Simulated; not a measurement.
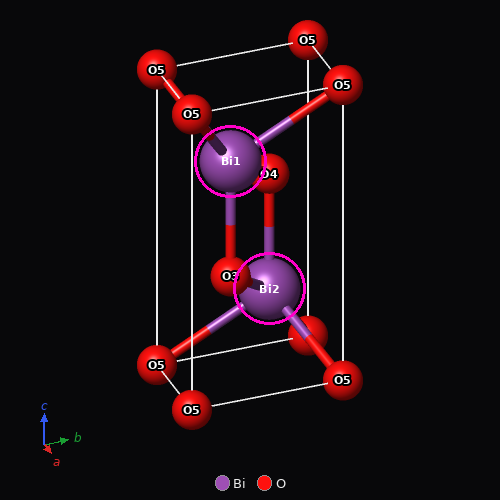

The system is Bi₂O₃ (P-3m1, No. 164; 5 atoms in the cell); the picture shows the reference structure. 
- The energy is mapped over a free internal coordinate and the cell.
- First axis: shift of Bi1 along [0 0 1] of the conventional cell, Cartesian (0 0 1), its symmetry partners moved as symmetry demands (measured in the relaxed cell). Second axis: c/a of the conventional cell at fixed volume.
- Nothing is relaxed (all other coordinates fixed).
- The scan uses a 7 × 7 grid.
- Points are written as (first, second).
- Energies: meV/atom, counted from the lowest grid point.
- Computed with DFT PBEsol, scalar-relativistic, plane waves, PAW. Settings: cutoff 520 eV, k-mesh 9×9×6 in the order of the run's cell vectors, gaussian smearing 0.05 eV, no spin polarisation.

Its coordinates:

```
CELL_PARAMETERS angstrom
3.84788 0.00000 0.00000
-1.92394 3.33236 0.00000
0.00000 0.00000 5.90923
ATOMIC_POSITIONS crystal
Bi 0.66667 0.33333 0.75754
Bi 0.33333 0.66667 0.24246
O 0.66667 0.33333 0.36814
O 0.33333 0.66667 0.63186
O 0.00000 0.00000 0.00000
```

The input of one point:

```yaml
crystal:
  lattice:
    - [3.8478799729, 0.0, 0.0]
    - [-1.9239399865, 3.3323618073, 0.0]
    - [0.0, 0.0, 5.9092299921]
  atoms:
    - { symbol: Bi, position: [0.6666666667, 0.3333333333, 0.7575423794] }
    - { symbol: Bi, position: [0.3333333333, 0.6666666667, 0.2424576206] }
    - { symbol: O, position: [0.6666666667, 0.3333333333, 0.3681366921] }
    - { symbol: O, position: [0.3333333333, 0.6666666667, 0.6318633079] }
    - { symbol: O, position: [0.0, 0.0, 0.0] }
basis:
  ecutwfc: 520.0
kpoints:
  mp_grid: { grid: [9, 9, 6] }
hamiltonian:
  xc: pbesol
scf:
  occupations: { method: gaussian, width: 0.05 }
output:
  forces: true
  stress: true
  eigenvalues: true
  write_density: true
  write_potential: true
  elf: true
  volumetric_format: npy
```

Range: shift of Bi1 along [0 0 1] of the conventional cell, Cartesian (0 0 1), its symmetry partners moved as symmetry demands (measured in the relaxed cell) from −0.276 to 0.276 Å; c/a of the conventional cell at fixed volume from 1.336 to 1.735.

Q: Predict the map.

A: The lowest grid point is at (0.000 Å, 1.536). No other kind of well shows on this grid. The highest grid point, (−0.276 Å, 1.336), lies 677 meV/atom above the lowest. Round the minimum the valley is somewhat tilted: raising the first coordinate shifts the best value of the second coordinate downwards (coupling k₁₂/√(k₁₁k₂₂) about 0.2).

```csv
"second ↓, first →",−0.276,−0.184,−0.092,0.000,0.092,0.184,0.276
1.735,371,179,71,36,65,152,293
1.669,347,153,48,17,51,141,282
1.602,346,144,35,5,39,130,271
1.536,371,153,36,0,32,121,260
1.469,429,186,53,6,30,114,249
1.403,527,249,90,26,38,112,239
1.336,677,349,155,65,58,118,233
```

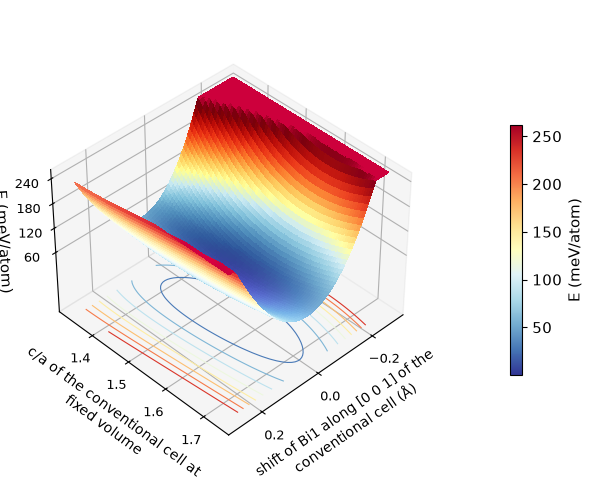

In the figure: a relief with its contours projected below, the highest walls cut off. Between grid points the surface is interpolated.

The whole map (49 points run) took 4.1 min on 1 thread of Intel(R) Xeon(R) 6975P-C (Granite Rapids), on a shared host.
